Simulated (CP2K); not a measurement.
# Al₂Ru: 6 runs along one coordinate

System: Al₂Ru (I4/mmm, 3 atoms in the cell).
Method: Kohn-Sham DFT of a periodic cell, PBEsol, GTH-PBE with UZH-TZVP basis, no spin polarisation (CP2K 2026.2).

The 6 runs differ only in the geometry, by an even scaling of the cell at fixed fractional positions. The structure derives from a Materials Project entry.

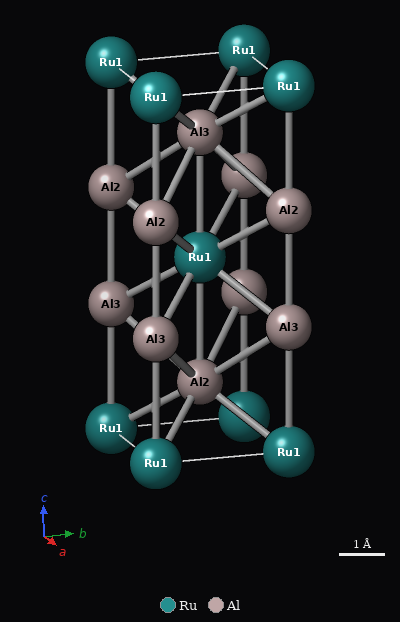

Figure 1. The structure of run 4 (ball-and-stick view of the cell 2 times as large as that of the calculation, set on its symmetry axes, seen slightly off an axis; atoms are numbered from 1 in the order of the input). An atom can appear more than once, as a periodic image.

**Input of run 4**
```
&GLOBAL
  PROJECT al2ru_eos
  RUN_TYPE ENERGY_FORCE
  PRINT_LEVEL LOW
&END GLOBAL
&FORCE_EVAL
  METHOD QS
  STRESS_TENSOR ANALYTICAL
  &DFT
    BASIS_SET_FILE_NAME BASIS_MOLOPT_UZH
    POTENTIAL_FILE_NAME POTENTIAL_UZH
    WFN_RESTART_FILE_NAME previous-RESTART.kp
    &MGRID
      CUTOFF 450
      REL_CUTOFF 60
      NGRIDS 4
    &END MGRID
    &QS
      METHOD GPW
      EPS_DEFAULT 1.0E-10
    &END QS
    &KPOINTS
      SCHEME MONKHORST-PACK 12 12 12
      GAMMA_CENTERED T
      SYMMETRY T
      SYMMETRY_BACKEND SPGLIB
    &END KPOINTS
    &SCF
      SCF_GUESS RESTART
      EPS_SCF 1.0E-6
      MAX_SCF 100
      ADDED_MOS 15
      CHOLESKY OFF
      EPS_EIGVAL 1.0E-7
      &DIAGONALIZATION ON
        ALGORITHM STANDARD
      &END DIAGONALIZATION
      &MIXING ON
        METHOD BROYDEN_MIXING
        ALPHA 0.4
        BETA 1.5
        NBUFFER 8
      &END MIXING
      &SMEAR ON
        METHOD FERMI_DIRAC
        ELECTRONIC_TEMPERATURE [K] 580.226
      &END SMEAR
    &END SCF
    &XC
      &XC_FUNCTIONAL
        &GGA_X_PBE_SOL
        &END GGA_X_PBE_SOL
        &GGA_C_PBE_SOL
        &END GGA_C_PBE_SOL
      &END XC_FUNCTIONAL
    &END XC
    &PRINT
      &KPOINTS ON
      &END KPOINTS
      &MULLIKEN ON
      &END MULLIKEN
      &MO ON
        ENERGIES T
        OCCUPATION_NUMBERS T
        &EACH
          QS_SCF 0
        &END EACH
        ADD_LAST NUMERIC
      &END MO
    &END PRINT
  &END DFT
  &SUBSYS
    &CELL
      ABC 4.7953157994 4.7953157994 4.7953157994
      ALPHA_BETA_GAMMA 141.7584561371 141.7584561362 55.1928115985
      PERIODIC XYZ
    &END CELL
    &COORD
      Ru  0.0000000000 0.0000000000 0.0000000000
      Al  2.5670804939 1.3418322106 0.0000000000
      Al  4.9654810971 2.5954941783 0.0000000000
    &END COORD
    &KIND Ru
      BASIS_SET TZVP-MOLOPT-PBE-GTH-q16
      POTENTIAL GTH-PBE-q16
    &END KIND
    &KIND Al
      BASIS_SET TZVP-MOLOPT-PBE-GTH-q3
      POTENTIAL GTH-PBE-q3
    &END KIND
    &PRINT
      &ATOMIC_COORDINATES ON
      &END ATOMIC_COORDINATES
      &CELL ON
      &END CELL
    &END PRINT
  &END SUBSYS
  &PRINT
    &FORCES ON
    &END FORCES
    &STRESS_TENSOR ON
    &END STRESS_TENSOR
  &END PRINT
&END FORCE_EVAL
```

Command:
```bash
OMP_NUM_THREADS=1 cp2k.psmp -i al2ru_eos.inp -o al2ru_eos.out
```

Run 5 has the same physical settings and fractional positions; its lattice vectors (Å) are:
```
   4.826455    0.000000    0.000000
   2.755021    3.962894    0.000000
  -3.790738   -1.981447    2.235809
```

**Results, with one run withheld**

```tsv
run	volume per atom (Å³)	free energy per atom, from the lowest run given (meV)	pressure (GPa)
1	12.884	43.81	15.32
2	13.158	21.82	10.47
3	13.432	7.70	6.11
4	13.980	0.00	−1.35
5	14.255	?	?
6	14.529	15.31	−7.39
```

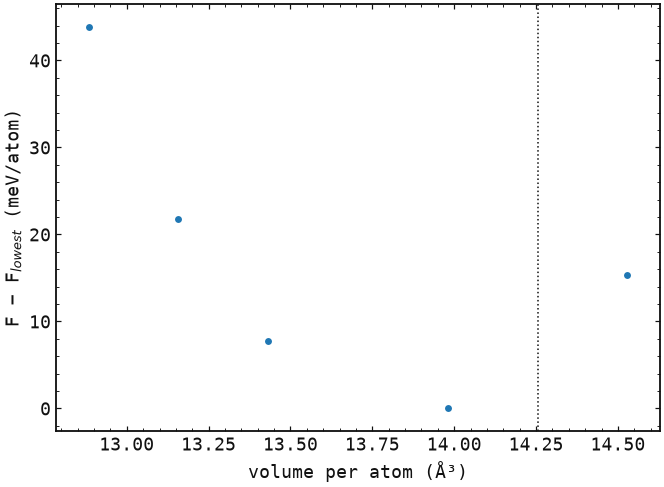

Figure 2. Free energy per atom of the runs given; the dotted line marks run 5.

Estimate the energy of run 5 from the others.

A cubic polynomial in V^(−2/3) (the Birch–Murnaghan form), fitted to the 5 runs given, misses them by under 0.01 meV per atom. With x = V^(−2/3) − 0.17572 Å⁻², it reads F = 3.173 + 2891.5 x + 5.7764e+05 x² + 5.938e+05 x³ (meV per atom). At run 5 it gives 5.08 meV per atom, and the run itself gives 5.07. The slope of the fit gives a pressure −dF/dV of −4.53 GPa there, and the run prints −4.53 GPa. The fit has its minimum at 13.872 Å³ per atom, where V d²F/dV² gives 177 GPa. Cell shape and fractional positions are held, so this is the stiffness under even scaling; the relaxed bulk modulus wasn't computed.

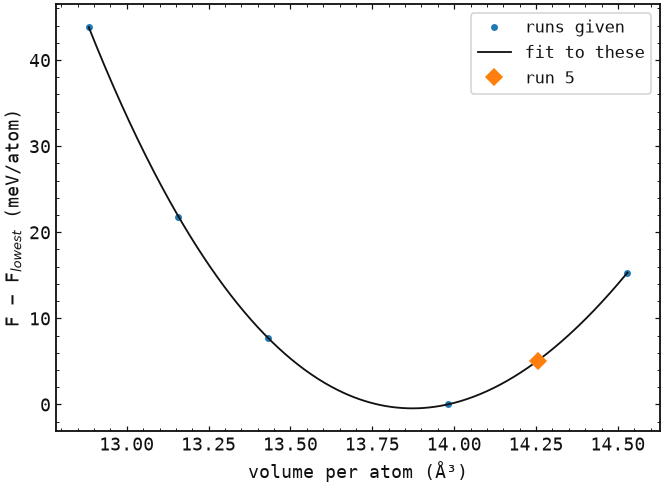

Figure 3. The fit and the withheld run.

**Some lines of the output (run 5)**
```
[...]
 CELL| Volume [angstrom^3]:                                            42.763720
 CELL_REF| Volume [angstrom^3]:                                        42.763720
                        Smear method:                                FERMI_DIRAC
  Step     Update method      Time    Convergence         Total energy    Change
  Fermi energy:                                                 0.41146333260268
  Total energy:                                               -98.31382168488091
  Total energy (extrapolated to T->0):                        -98.31378112575044
 MO| E(Fermi):            0.411463 a.u.         11.196487 eV
```

Run times: 6 timed runs behind this (PBEsol single point; inputs of 3 atoms) took 3 to 3.4 min of wall time each (median 3.1 min), on one thread of Arm Neoverse V2. The hosts were shared with other jobs.
